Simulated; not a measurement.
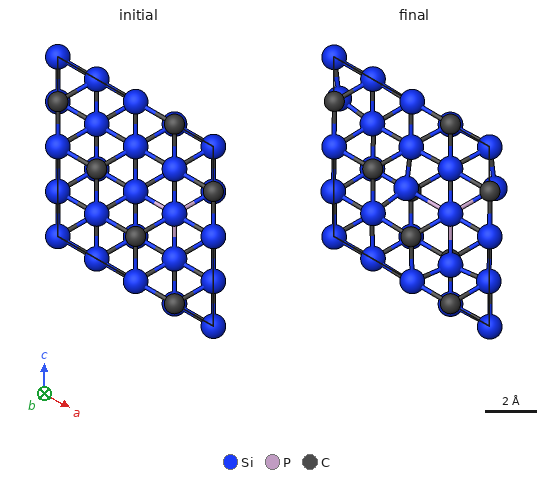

The structure of a defect cell of composition Si₁₆PC₁₅ before (left) and after (right) a relaxation, at one scale.

A ball-and-stick model of the cell of the calculation (origin shifted), seen along the b axis.

Level of theory: DFT PBEsol, scalar-relativistic, plane waves, PAW.

Input
```yaml
crystal:
  lattice:
    - [4.3567947576, -4.3567947576, 4.3567947576]
    - [-4.3567947576, -4.3567947576, -4.3567947576]
    - [4.3567947576, 4.3567947576, -4.3567947576]
  atoms:
    - { symbol: Si, position: [0.5, 0.5, 0.75], spin: 0.2 }
    - { symbol: Si, position: [0.75, 0.5, 0.5] }
    - { symbol: Si, position: [0.75, 0.25, 0.75] }
    - { symbol: Si, position: [0.0, 0.5, 0.25] }
    - { symbol: Si, position: [0.0, 0.25, 0.5], spin: 0.2 }
    - { symbol: Si, position: [0.0, 0.0, 0.75] }
    - { symbol: Si, position: [0.25, 0.5, 0.0] }
    - { symbol: Si, position: [0.25, 0.25, 0.25], spin: 0.2 }
    - { symbol: Si, position: [0.25, 0.0, 0.5], spin: 0.2 }
    - { symbol: Si, position: [0.25, 0.75, 0.75] }
    - { symbol: Si, position: [0.5, 0.25, 0.0] }
    - { symbol: Si, position: [0.5, 0.0, 0.25] }
    - { symbol: Si, position: [0.5, 0.75, 0.5] }
    - { symbol: Si, position: [0.75, 0.0, 0.0] }
    - { symbol: Si, position: [0.75, 0.75, 0.25] }
    - { symbol: Si, position: [0.0, 0.75, 0.0] }
    - { symbol: P, position: [0.25, 0.25, 0.5], spin: 0.2 }
    - { symbol: C, position: [0.5, 0.25, 0.25] }
    - { symbol: C, position: [0.5, 0.0, 0.5] }
    - { symbol: C, position: [0.75, 0.25, 0.0] }
    - { symbol: C, position: [0.75, 0.0, 0.25] }
    - { symbol: C, position: [0.75, 0.75, 0.5] }
    - { symbol: C, position: [0.0, 0.25, 0.75] }
    - { symbol: C, position: [0.0, 1.0, 0.0] }
    - { symbol: C, position: [0.0, 0.75, 0.25] }
    - { symbol: C, position: [0.0, 0.5, 0.5] }
    - { symbol: C, position: [0.25, 0.0, 0.75] }
    - { symbol: C, position: [0.25, 0.75, 0.0] }
    - { symbol: C, position: [0.25, 0.5, 0.25] }
    - { symbol: C, position: [0.5, 0.75, 0.75] }
    - { symbol: C, position: [0.5, 0.5, 0.0] }
    - { symbol: C, position: [0.75, 0.5, 0.75] }
  host:
    lattice:
      - [0.0, 2.1783973788, 2.1783973788]
      - [2.1783973788, 0.0, 2.1783973788]
      - [2.1783973788, 2.1783973788, 0.0]
    atoms:
      - { symbol: Si, position: [0.25, 0.25, 0.25] }
      - { symbol: C, position: [0.0, 0.0, 0.0] }
basis:
  ecutwfc: 420
  xc_grid: 2
kpoints:
  mp_grid: { grid: [2, 2, 2], shift: [0.5, 0.5, 0.5] }
hamiltonian:
  xc: pbesol
scf:
  occupations: { method: gaussian, width: 0.02 }
  lower_state_search: "off"
output:
  forces: true
  stress: false
  eigenvalues: true
  populations: true
  charged_corrections:
    defect_position: [0.25, 0.25, 0.5]
    epsilon: [[10.4361, 0.0, 0.0], [0.0, 10.4361, 0.0], [0.0, 0.0, 10.4361]]
  write_density: true
  write_potential: true
  elf: true
  volumetric_format: npy
magnetization:
  spin_polarized: true
relax:
  adjacent_minimum: "off"
  f_tol: 0.03
  max_steps: 40
```

Command:
```bash
dft run input.yaml --threads 8 --pin off --max-ram 16384MiB --backend cpu --events-out ev --progress --plain --runs-dir out
```

Q: Summarise the run.

A: The largest moves, 0.26 Å, are those of Si1, Si5, Si8 and Si9. Si5 goes along −a. By element the largest moves are Si 0.26 Å, C 0.05 Å. P stays in place. The cell stays as it was. Among the contacts that change: Si1–Si5 3.081 → 3.510 Å, Si1–P17 1.887 → 2.149 Å, Si1–C30 1.887 → 1.854 Å, Si10–C27 1.887 → 1.871 Å. Bond angles that change, for instance: Si5–C21–Si12 109.5° → 102.0°, P17–Si5–C21 109.5° → 102.5°, C21–Si5–C23 109.5° → 115.5°. After 3 accepted moves (4 points after the start) the energy has fallen by 4.519 eV per cell of the calculation. The largest force component goes from 5.7 to 0.028 eV/Å. 1 step only repeated the SCF at the same geometry.

Limits of the set-up: the k-point mesh may be coarse for a cell with partly filled bands; the periodic images lie only 7.5 Å apart, so the values are limited by the cell's size.

A run of the PBEsol relaxation behind this (32 atoms in its input) needed 15 s of wall time on 8 threads of AMD EPYC 7B13 (Zen 3), with a peak memory of 1 GiB. The machine was shared, so the time is rough. The program was a development build.
